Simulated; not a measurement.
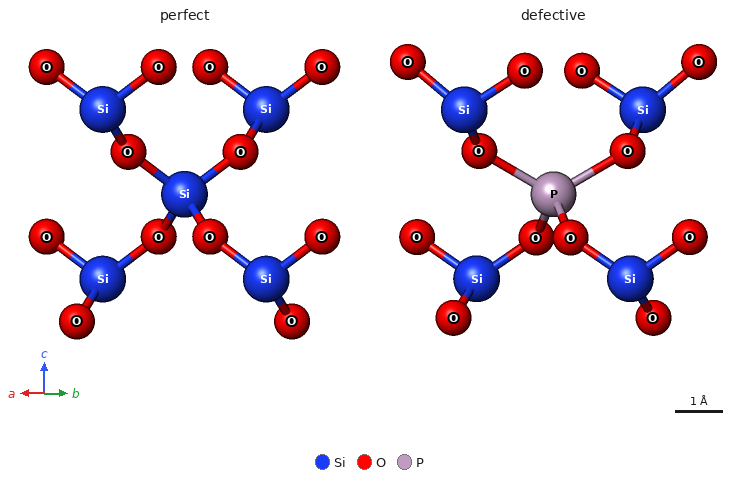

Left: perfect SiO2. Right: the same region with one point defect, after relaxing the atoms in a supercell of 48 sites. Style: ball-and-stick. Shown: the atoms within 4.6 Å of one point, in a slice 5.0 Å thick across the line of sight, along [110].

These are results of an electronic-structure code, DFT PBE, scalar-relativistic, plane waves, PAW, not measurements. Settings: plane-wave cutoff 420 eV; k-point mesh 2 × 2 × 2; occupations gaussian; smearing width 0.01 eV; no spin polarisation. The cell is small and the k-mesh coarse, so the numbers are rough. A uniform background neutralises the charged cell. The axes drawn are those of the host's conventional cell.

Question: What kind of defect was made?

Answer: A silicon atom is replaced by phosphorus.

The charge state of the cell is −1.

Question: How does the lattice respond?

Answer: In the host the Si atom has 4 O at 1.63 Å; the P atom ends with 4 O at 1.90 Å. Of the host's atoms, an oxygen atom moves furthest from its site, by 0.44 Å.

Wall time of the runs with 48 atoms in the input, where recorded: PBE single point, 12 s; PBE relaxation, 4.3 min. They ran on 4 threads of Arm Neoverse V1. This isn't a like-for-like benchmark. The machines were shared, so the times are rough. The program was a development build.
